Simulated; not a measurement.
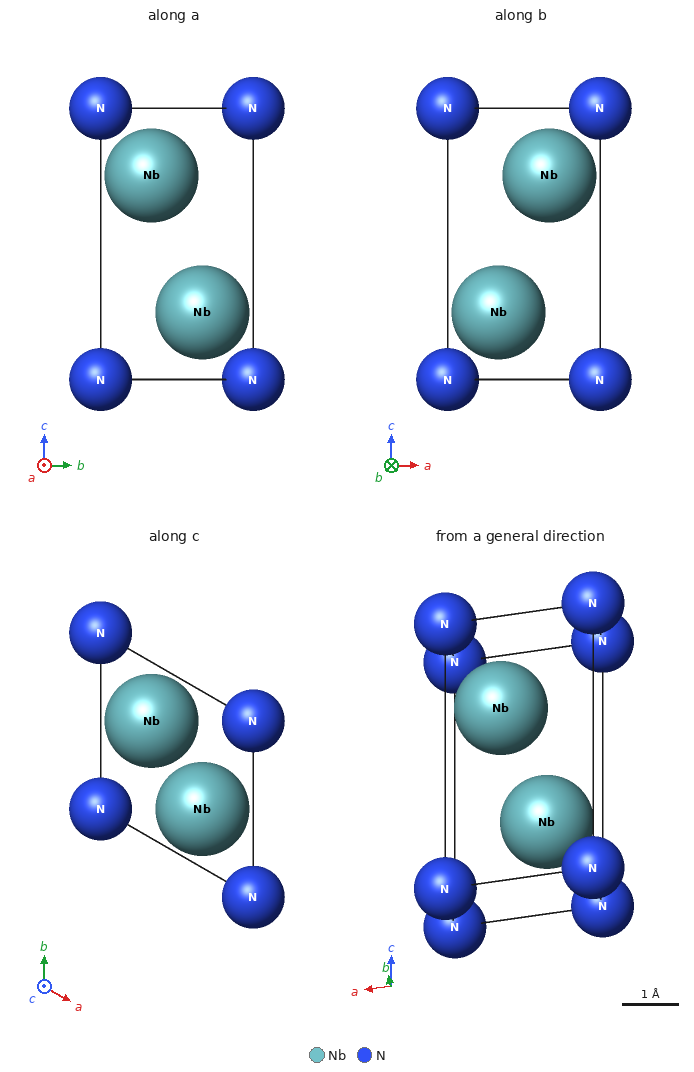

The figure gives a spheres-only picture of the atoms, viewed along the a axis, along the b axis, along the c axis and from a general direction. The lines enclose the conventional unit cell; boundary atoms appear with their images.

The lattice constants are a = 3.16 Å, b = 3.16 Å, c = 4.86 Å, α = 90.00°, β = 90.00°, γ = 120.00°.

What is the formula unit?

Nb2N. The cell holds 2 Nb, 1 N, counting shared atoms by their share.

Determine the space group.

P-3m1 (No. 164), with Nb on 2d and N on 1a.

The initial geometry was a structure listed in the Materials Project. Earlier steps of the study may have refined or changed the cell and positions. It was set up as input for a calculation with the program.

Run time: the PBE+U single point behind this (3 atoms in its input) lasted 0.02 s of wall time on one thread (processor not recorded). The program was a development build.
